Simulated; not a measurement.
**From Cd to Hg**

System: Cd (P6₃/mmc, 2 atoms in the cell).
Method of run 1: DFT PBE+D3(BJ), scalar-relativistic, plane waves, PAW, no spin polarisation.
System of run 2: Hg (P6₃/mmc, 2 atoms in the cell).

On run 1: The structure was made by swapping elements on the sites of another compound; it need not be a known phase. On run 2: The structure derives from a Materials Project entry. Text and figures count atoms from 1; the logs count them from 0 in places.

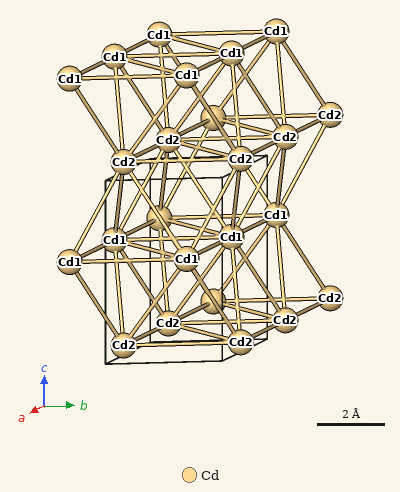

The structure as given in the input (ball-and-stick view of the cell of the calculation, repeated 3 × 2 × 2, seen slightly off an axis; atoms are numbered from 1 in the order of the input).

### Input, run 1
```yaml
crystal:
  lattice:
    - [3.5455067445, 0.0, 0.0]
    - [-1.7727533723, 3.07049891, 0.0]
    - [0.0, 0.0, 5.6279911019]
  atoms:
    - { symbol: Cd, position: [0.6666666667, 0.3333333333, 0.75] }
    - { symbol: Cd, position: [0.3333333333, 0.6666666667, 0.25] }
basis:
  ecutwfc: 420
kpoints:
  mp_grid: { grid: [6, 6, 4] }
hamiltonian:
  xc: pbe
  dispersion: d3bj
scf:
  occupations: { method: gaussian, width: 0.1 }
output:
  forces: true
  stress: true
  eigenvalues: true
```

Launched with:
```bash
dft run input.yaml --threads 1 --pin off --max-ram 2560MiB --backend cpu --events-out ev --progress --plain --runs-dir out
```

Hardware: 1 thread of Intel Xeon (Granite Rapids), 128 GiB of memory available, shared host.

### Output, shortened to warnings, some set-up lines, iterations and results (run 1)
```
Basis set: ecut = 420 eV, 1177 PW (Γ), exchange–correlation on 48×48×80 points (8 copies of the dense FFT grid, shifted against one another)
Symmetry: 24 space group operations
k-points: 21 of 144
Initial density: superposition of atomic densities (neutral atoms: chi_scale 0, normalization atom), corrected by the library's trained network
[...]
SCF iter   1: F=—  HF=-16509.111102 eV  |F-HF|=—  |Δ(HF+E_count)|=         —  Δρ=1.09e-3  dr2=9.36e-4  ethr=1.77e-3  ⟨swp⟩=5.3  Hψ=1888  notcnv=0
SCF iter   2: F=—  HF=-16509.111720 eV  |F-HF|=—  |Δ(HF+E_count)|=   6.17e-4  Δρ=6.47e-4  dr2=2.73e-4  ethr=2.34e-6  ⟨swp⟩=2.2  Hψ=919  notcnv=0
SCF iter   3: F=—  HF=-16509.111807 eV  |F-HF|=—  |Δ(HF+E_count)|=   8.70e-5  Δρ=1.75e-4  dr2=2.42e-5  ethr=6.83e-7  ⟨swp⟩=2.9  Hψ=764  notcnv=0
SCF iter   4: F=—  HF=-16509.111823 eV  |F-HF|=—  |Δ(HF+E_count)|=   1.66e-5  Δρ=4.56e-5  dr2=8.51e-7  ethr=6.04e-8  ⟨swp⟩=2.0  Hψ=757  notcnv=0
SCF iter   5: F=-16509.111824 eV  HF=-16509.111824 eV  |F-HF|=4.29e-9  |Δ(HF+E_count)|=   5.95e-7  Δρ=9.94e-6  dr2=4.27e-8  ethr=2.13e-9  ⟨swp⟩=2.4  Hψ=843  notcnv=0
SCF iter   6: F=-16509.111824 eV  HF=-16509.111824 eV  |F-HF|=3.35e-10  |Δ(HF+E_count)|=   1.88e-8  Δρ=1.69e-6  dr2=1.69e-9  ethr=1.07e-10  ⟨swp⟩=2.0  Hψ=1622  notcnv=0
SCF 1 converged in 6 iterations: F = -16509.111824 eV  dr2 = 1.69e-9
SCF converged after 6 iterations
Free energy (F): -16509.111824 eV
Harris-Foulkes:  -16509.111824 eV  (|F-HF|=3.35e-10)
Internal energy: -16509.105393 eV  (E = F + TS)
E sigma→0 (E₀):  -16509.108608 eV
Entropy (-TS):   -0.006431 eV (-3.215 meV/atom)
Fermi energy:    8.910227 eV
--- Per-component energies (eV) ---
  E_band       = -986.243665
  E_kinetic    = 1007.905435
  E_local      = -6957.143109  (includes V_loc(G=0)·N_el)
  E_nonlocal   = 64.646228
  E_hartree    = 3209.633199
  E_xc         = -351.640308
  E_vxc        = -440.625185  (∫ρ·V_xc dr)
  E_paw        = -8165.968149  (= ΣΔE_a)
  E_vpaw       = -1080.296402  (= ΣTr[D̂ρ^β])
  E_aug_tail   = 0.000027  (compensation charges beyond the density's cutoff)
  E_ewald      = -5315.911328
  E_disp       = -0.627387  (pairwise vdW)
  E_smearing   = -0.006431  (= −TS)
  E_closure    = 0.000000  (closes the sum)
  Σ components = -16509.111824   (vs F -16509.111824, Δ=0.00e0)
--- Forces (eV/Å), atoms counted from 1 ---
  atom   1  Cd    -0.00000000     0.00000000     0.00000000
  atom   2  Cd     0.00000000    -0.00000000     0.00000000
  max |Σ_I F_I| component: 4.63e-18 eV/Å
--- Stress (GPa, compression-positive) ---
       -5.934061       0.000000       0.000000
       -0.000000      -5.934061       0.000000
        0.000000       0.000000      -4.514728
  P = ⅓ Tr σ = -5.4610 GPa (-54.610 kbar)
```

For run 2 the input was changed thus:
```diff
-    - [3.5455067445, 0.0, 0.0]
-    - [-1.7727533723, 3.07049891, 0.0]
-    - [0.0, 0.0, 5.6279911019]
+    - [3.4618096384, 0.0, 0.0]
+    - [-1.7309048192, 2.9980150899, 0.0]
+    - [0.0, 0.0, 5.48754828]
-    - { symbol: Cd, position: [0.6666666667, 0.3333333333, 0.75] }
-    - { symbol: Cd, position: [0.3333333333, 0.6666666667, 0.25] }
+    - { symbol: Hg, position: [0.66666667, 0.33333333, 0.75] }
+    - { symbol: Hg, position: [0.33333333, 0.66666667, 0.25] }
```

Predict how the results change.

The total energies belong to different systems, so their difference says nothing on which is more stable or more accurate. The pressure goes from −5.46 to −0.86 GPa. The volume per atom goes from 30.63 to 28.48 Å³. The number of SCF iterations is the same. The plane waves at Γ go from 1177 to 1093.

### Output, shortened to warnings, some set-up lines, iterations and results (run 2)
```
Basis set: ecut = 420 eV, 1093 PW (Γ), exchange–correlation on 48×48×80 points (8 copies of the dense FFT grid, shifted against one another)
Symmetry: 24 space group operations
k-points: 21 of 144
Initial density: superposition of atomic densities (neutral atoms: chi_scale 0, normalization atom), corrected by the library's trained network
[...]
SCF iter   1: F=—  HF=-27627.622381 eV  |F-HF|=—  |Δ(HF+E_count)|=         —  Δρ=2.32e-3  dr2=2.67e-3  ethr=1.77e-3  ⟨swp⟩=5.4  Hψ=1888  notcnv=0
SCF iter   2: F=—  HF=-27627.623400 eV  |F-HF|=—  |Δ(HF+E_count)|=   1.02e-3  Δρ=1.38e-3  dr2=1.04e-3  ethr=6.66e-6  ⟨swp⟩=2.1  Hψ=869  notcnv=0
SCF iter   3: F=—  HF=-27627.623420 eV  |F-HF|=—  |Δ(HF+E_count)|=   2.00e-5  Δρ=2.92e-4  dr2=3.52e-5  ethr=2.59e-6  ⟨swp⟩=2.2  Hψ=701  notcnv=0
SCF iter   4: F=—  HF=-27627.623452 eV  |F-HF|=—  |Δ(HF+E_count)|=   3.23e-5  Δρ=1.07e-4  dr2=6.80e-6  ethr=8.80e-8  ⟨swp⟩=2.0  Hψ=883  notcnv=0
SCF iter   5: F=—  HF=-27627.623451 eV  |F-HF|=—  |Δ(HF+E_count)|=   8.59e-7  Δρ=2.35e-5  dr2=3.22e-7  ethr=1.70e-8  ⟨swp⟩=2.0  Hψ=722  notcnv=0
SCF iter   6: F=-27627.623452 eV  HF=-27627.623452 eV  |F-HF|=3.81e-8  |Δ(HF+E_count)|=   6.93e-7  Δρ=6.17e-6  dr2=2.58e-8  ethr=2.50e-10  ⟨swp⟩=5.4  Hψ=2053  notcnv=0
SCF 1 converged in 6 iterations: F = -27627.623452 eV  dr2 = 2.58e-8
SCF converged after 6 iterations
Free energy (F): -27627.623452 eV
Harris-Foulkes:  -27627.623452 eV  (|F-HF|=3.81e-8)
Internal energy: -27627.621812 eV  (E = F + TS)
E sigma→0 (E₀):  -27627.622632 eV
Entropy (-TS):   -0.001640 eV (-0.820 meV/atom)
Fermi energy:    10.884542 eV
--- Per-component energies (eV) ---
  E_band       = -890.363464
  E_kinetic    = 1210.014371
  E_local      = -5573.855339  (includes V_loc(G=0)·N_el)
  E_nonlocal   = 145.441207
  E_hartree    = 2370.707314
  E_xc         = -440.946058
  E_vxc        = -524.452043  (∫ρ·V_xc dr)
  E_paw        = -19891.367156  (= ΣΔE_a)
  E_vpaw       = -888.931960  (= ΣTr[D̂ρ^β])
  E_aug_tail   = 0.001859  (compensation charges beyond the density's cutoff)
  E_ewald      = -5446.881454
  E_disp       = -0.736556  (pairwise vdW)
  E_smearing   = -0.001640  (= −TS)
  E_closure    = 0.000000  (closes the sum)
  Σ components = -27627.623452   (vs F -27627.623452, Δ=0.00e0)
--- Forces (eV/Å), atoms counted from 1 ---
  atom   1  Hg    -0.00000000     0.00000000     0.00000000
  atom   2  Hg    -0.00000000    -0.00000000     0.00000000
  max |Σ_I F_I| component: 2.78e-17 eV/Å
--- Stress (GPa, compression-positive) ---
       -0.950371       0.000000       0.000000
       -0.000000      -0.950371       0.000000
        0.000000       0.000000      -0.686282
  P = ⅓ Tr σ = -0.8623 GPa (-8.623 kbar)
```

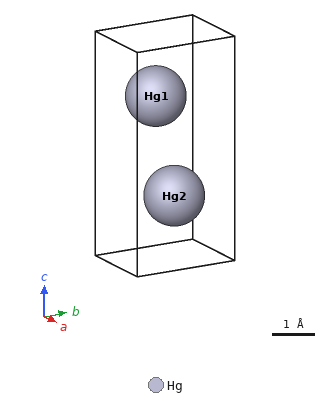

The input structure of run 2 (spheres-only view of the cell of the calculation, seen slightly off an axis; atoms are numbered from 1 in the order of the input).

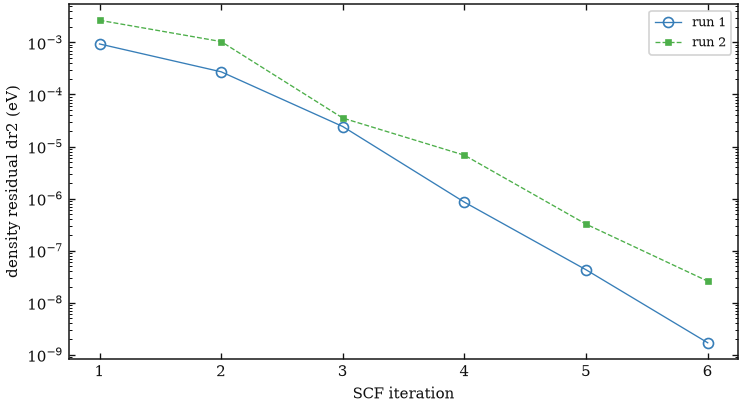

Convergence of the two runs: density residual dr2 against the SCF iteration. Run 1 takes 6 iterations in all, and run 2 takes 6.

### The two runs side by side

| quantity | run 1 | run 2 |
| --- | --- | --- |
| outcome | converged | converged |
| free energy per atom (eV) | −8254.5559 | −13813.8117 |
| energy per atom, smearing taken to zero (eV) | −8254.5543 | −13813.8113 |
| gap on the mesh (eV) | 0.00 | 0.00 |
| pressure (GPa) | −5.46 | −0.86 |
| volume per atom (Å³) | 30.63 | 28.48 |
| largest force (eV/Å) | 0.000 | 0.000 |
| SCF iterations | 6 | 6 |
| irreducible k-points | 21 | 21 |
| plane waves at Γ | 1177 | 1093 |
| wall time (shared host) | 0.9 s | 1 s |

For run 1: The cell is under a tension of 5.5 GPa at this level, so it is not at its volume of zero pressure. For run 2: Spin–orbit coupling is left out, which matters for Hg.
